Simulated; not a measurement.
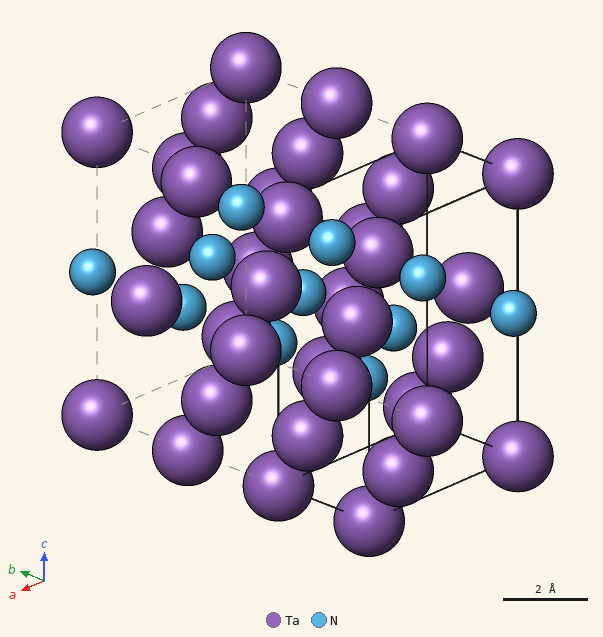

Shown here is a spheres-only view of the crystal, taken from a general direction. One conventional unit cell is drawn solid; the view covers 1×3×1 cells.

Ta₃N, space group C2 (No. 5), a = 5.20 Å, b = 3.00 Å, c = 7.45 Å, α = 90.00°, β = 90.00°, γ = 90.00°.

Computational set-up: DFT PBEsol, scalar-relativistic, plane waves, PAW, E_cut = 420 eV, k-points about 0.13 Å⁻¹ apart, Gaussian smearing of 0.15 eV, no spin polarisation.

What is the electronic character?

No gap: in this calculation bands cross the Fermi level.

What pressure does the calculation give for this cell?

The computed pressure is 1.5 GPa (compressed: it would expand). The stress isn't hydrostatic: its largest component is 2.2 GPa in size.

It derives from a structure listed in the Materials Project. The cell was then strained or its atoms displaced on purpose. It went into a calculation with the program.

At this level of theory the run's own cell isn't at rest (forces up to 2.1 eV/Å), so its distances can differ from those at equilibrium, the more so the softer the solid.

Timing: the PBEsol single point behind this (4 atoms in its input) needed 34 s on 2 threads of Intel Xeon at 2.7 GHz, with a peak memory of 1 GiB. Command: `dft run input.yaml --threads 2 --pin off --max-ram 5120MiB --backend cpu --events-out ev --progress --plain --runs-dir out`. The host was shared with other jobs. The program was a development build.
